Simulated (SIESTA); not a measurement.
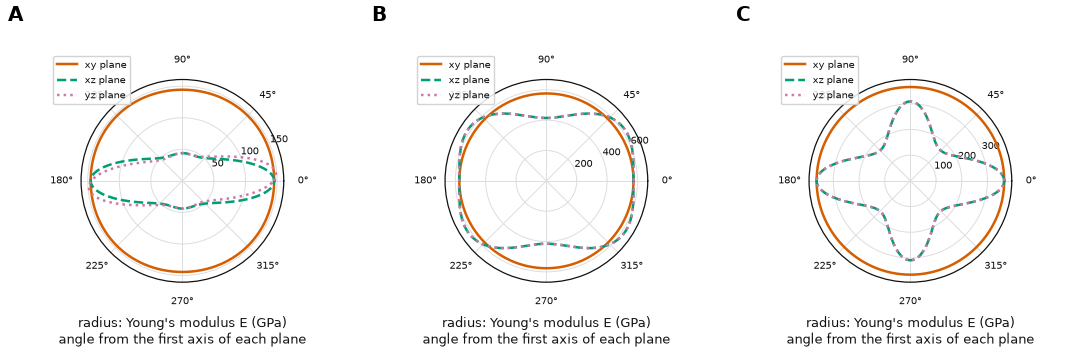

Each panel shows the Young's modulus as a function of direction in the xy, xz and yz planes for one of these solids: HfB₂, P6/mmm (No. 191), 9.8 Å³/atom; MgB₂, P6/mmm (No. 191), 9.8 Å³/atom; TiS₂, P-3m1 (No. 164), 18.0 Å³/atom.

Computed with SIESTA 5.4.2: DFT in numerical atomic orbitals with pseudopotentials, no spin polarisation; elastic constants in Voigt order on the axes of the given cell. Level: PBEsol.

Question: Match the panels to the solids.

Answer: A is TiS₂ (E along x, y, z: 145, 144, 44 GPa); B is HfB₂ (E along x, y, z: 574, 576, 414 GPa); C is MgB₂ (E along x, y, z: 365, 365, 309 GPa).

For HfB₂, limits of the calculation: mulliken charges of long orbitals; short basis over semicore shells.

For MgB₂, limits of the calculation: mulliken charges of long orbitals.

For TiS₂, limits of the calculation: mulliken charges of long orbitals.

Cost: 3 timed runs behind this (PBEsol elastic-constant; inputs of 3 atoms) took 21 to 36 min of wall time each, on one thread of various AMD EPYC, Arm Neoverse and Intel Xeon processors. The hosts were shared with other jobs, which can slow a run.
